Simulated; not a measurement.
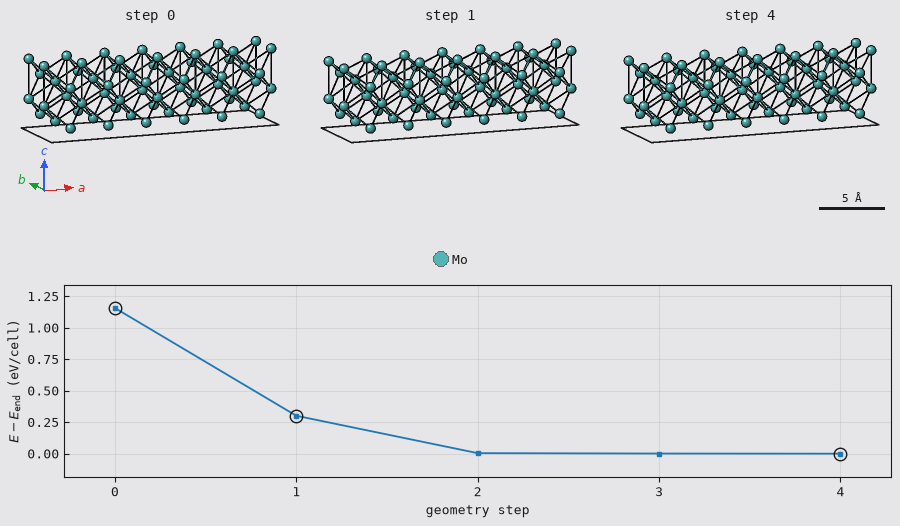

Frames of a constrained relaxation of a slab of composition Mo (cut from the Im-3m phase), marked on the history of the run. A ball-and-stick model of the 1 × 2 repeat of the cell, outlined in the plane, without the vacuum (origin shifted), seen slightly off an axis.

Case: flat (0 0 1) slab. 12 atoms are held fixed.

All numbers below come from DFT PBE, scalar-relativistic, plane waves, PAW.

The input:
```yaml
crystal:
  lattice:
    - [18.9626481725, 0.0, 0.0]
    - [0.0, 3.1604413621, 0.0]
    - [0.0, 0.0, 18.3208827242]
  atoms:
    - { symbol: Mo, position: [0.0, 0.0, 0.0818737843] }
    - { symbol: Mo, position: [0.0833333333, 0.5, 0.1681262157] }
    - { symbol: Mo, position: [0.1666666667, 0.0, 0.0818737843] }
    - { symbol: Mo, position: [0.25, 0.5, 0.1681262157] }
    - { symbol: Mo, position: [0.3333333333, 0.0, 0.0818737843] }
    - { symbol: Mo, position: [0.4166666667, 0.5, 0.1681262157] }
    - { symbol: Mo, position: [0.5, 0.0, 0.0818737843] }
    - { symbol: Mo, position: [0.5833333333, 0.5, 0.1681262157] }
    - { symbol: Mo, position: [0.6666666667, 0.0, 0.0818737843] }
    - { symbol: Mo, position: [0.75, 0.5, 0.1681262157] }
    - { symbol: Mo, position: [0.8333333333, 0.0, 0.0818737843] }
    - { symbol: Mo, position: [0.9166666667, 0.5, 0.1681262157] }
    - { symbol: Mo, position: [0.0, 0.0, 0.2543786472] }
    - { symbol: Mo, position: [0.0833333333, 0.5, 0.3406310786] }
    - { symbol: Mo, position: [0.1666666667, 0.0, 0.2543786472] }
    - { symbol: Mo, position: [0.25, 0.5, 0.3406310786] }
    - { symbol: Mo, position: [0.3333333333, 0.0, 0.2543786472] }
    - { symbol: Mo, position: [0.4166666667, 0.5, 0.3406310786] }
    - { symbol: Mo, position: [0.5, 0.0, 0.2543786472] }
    - { symbol: Mo, position: [0.5833333333, 0.5, 0.3406310786] }
    - { symbol: Mo, position: [0.6666666667, 0.0, 0.2543786472] }
    - { symbol: Mo, position: [0.75, 0.5, 0.3406310786] }
    - { symbol: Mo, position: [0.8333333333, 0.0, 0.2543786472] }
    - { symbol: Mo, position: [0.9166666667, 0.5, 0.3406310786] }
basis:
  ecutwfc: 420
kpoints:
  mp_grid: { grid: [2, 10, 1] }
hamiltonian:
  xc: pbe
scf:
  occupations: { method: gaussian, width: 0.1 }
output:
  forces: true
  eigenvalues: true
  populations: true
relax:
  adjacent_minimum: "off"
  f_tol: 0.02
  max_steps: 45
  constraints: [{ sites: [0, 1, 2, 3, 4, 5, 6, 7, 8, 9, 10, 11] }]
efield:
  axis: 3
  dipole_correction: true
  ramp_width: 0.04
```

Run as
```bash
dft run input.yaml --threads 4 --pin off --max-ram 11264MiB --backend cpu --events-out ev --progress --plain --runs-dir out
```

**What happens along the run?**

Over 4 geometry steps the energy falls by 1.157 eV per cell of the calculation. The largest force component left free by the constraints goes from 1.7 to 0.00088 eV/Å. The largest moves, 0.15 Å, are those of Mo14, Mo16, Mo18, Mo20, Mo22 and Mo24. Mo14 goes along the normal (−c). The cell doesn't change. Some distances before and after: Mo10–Mo22 3.160 → 3.008 Å, Mo13–Mo14 2.737 → 2.623 Å, Mo10–Mo21 2.737 → 2.769 Å. Bond angles that change, for instance: Mo15–Mo16–Mo17 109.5° → 116.9°, Mo15–Mo16–Mo15 70.5° → 74.1°. The run took 12 min on 4 threads of Intel(R) Xeon(R) Processor @ 2.50GHz (Skylake/Cascade Lake), on a shared host, peak memory 4.7 GiB. From step 0 to 1: Mo atoms move most (0.19 Å), energy −0.856 eV per cell of the calculation. From step 1 to 4: Mo atoms move most (0.05 Å), energy −0.301 eV per cell of the calculation.
